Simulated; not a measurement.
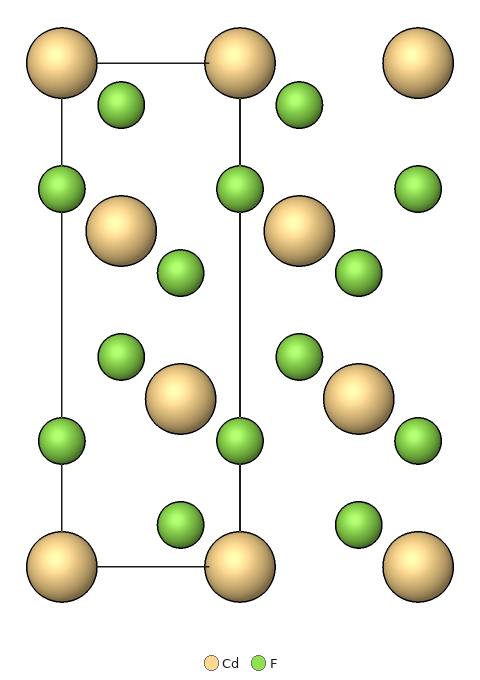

The picture looks along a close-packed row of the hexagonal mesh; [111] points upwards. Every atom sits on one of the three columns of the mesh; call them A, B, C in the order in which they first turn up. The box is the hexagonal cell of the face-centred cubic lattice. The sequence starts with the first layer at or above the cell's origin.

System CdF2 (space group Fm-3m, No. 225); source of the atomic positions: a calculation's input that goes back to an entry of the Crystallography Open Database (an earlier step may have relaxed or displaced it).

Read off the stacking sequence over one period.

Cd(A) – F(B) – F(A) – Cd(B) – F(C) – F(B) – Cd(C) – F(A) – F(C) (nine layers in 9.33 Å).

Timing: the LDA single point behind this (3 atoms in its input) took 2.1 s of wall time on one thread (processor not recorded). The program was a development build.
